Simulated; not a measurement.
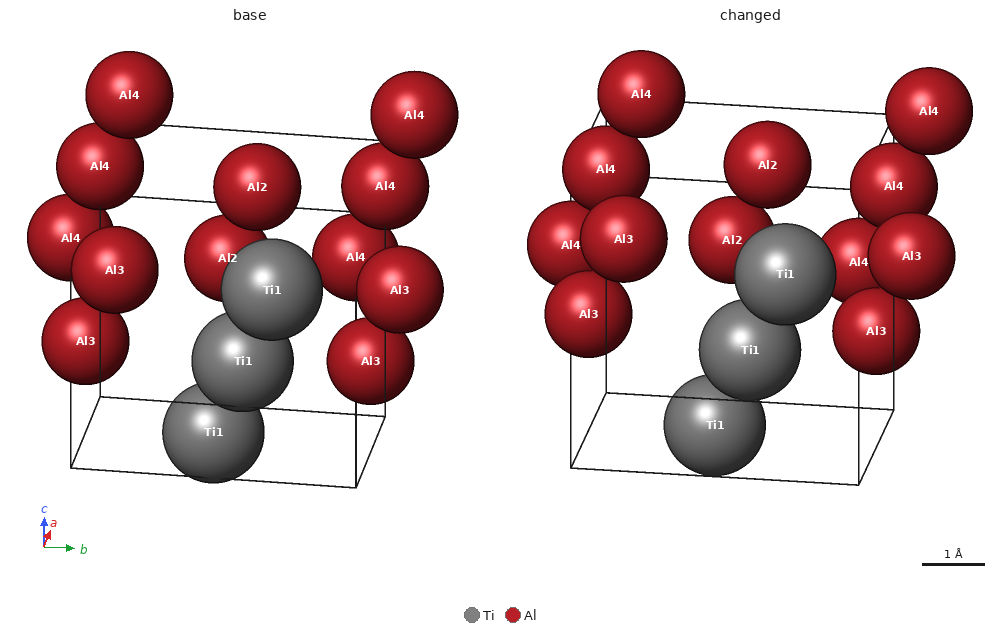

Left: a symmetric starting cell of TiAl$_{3}$. Right: the same structure after one change, at the same scale. Style: spheres-only. Shown: the cell of the calculation, repeated 2 × 1 × 1 with one cell outlined, from a free direction.

All numbers below come from DFT PBE, scalar-relativistic, plane waves, PAW. Set-up: plane-wave cutoff 420 eV; k-point mesh 14 × 10 × 10; occupations gaussian; smearing width 0.1 eV; no spin polarisation.

Q: What distinguishes the right structure from the left one?

A: The cell is strained by +7.1 % along c, +6.9 % roughly along [3 1 0], −0.4 % along [1 −2 0] (volume +14.0 %) and atoms are displaced by up to 0.42 Å (root mean square over those that move 0.27 Å) relative to the cell: Al4 0.42 Å along −c, Ti1 0.05 Å along +c. No relaxation follows. The starting cell wasn't computed here and needn't be at equilibrium, so the pressure needn't be due to the change alone.

Q: What does the change do?

A: The pressure is −4.1 GPa (not all of it need come from the change, since the unchanged cell can be under pressure at this level too). The principal stresses (compression positive) are −8.7 GPa along [2 3 0] and −1.8 GPa across it. The largest force is 3.3 eV/Å, on Al3, along −c. The forces point straight back along the displacements (cosine −0.98). Near-neighbour distances before and after: Al–Al 2.811 → 3.668 Å, Al–Al 2.859 → 2.425 to 2.886 Å, Al–Ti 2.848 → 2.964 to 3.218 Å, Al–Ti 2.826 → 3.029 Å. The space group (tolerance 0.01 Å) goes from Pmm2 (No. 25) to P2 (No. 3).

Time and hardware: the PBE single point behind this (4 atoms in its input) needed 40 s of wall time on one thread (processor not recorded). Launch command: `dft run input.yaml --threads 1 --pin off --max-ram 1331MiB --backend cpu --events-out ev --progress --plain --runs-dir out`. The program was a development build.
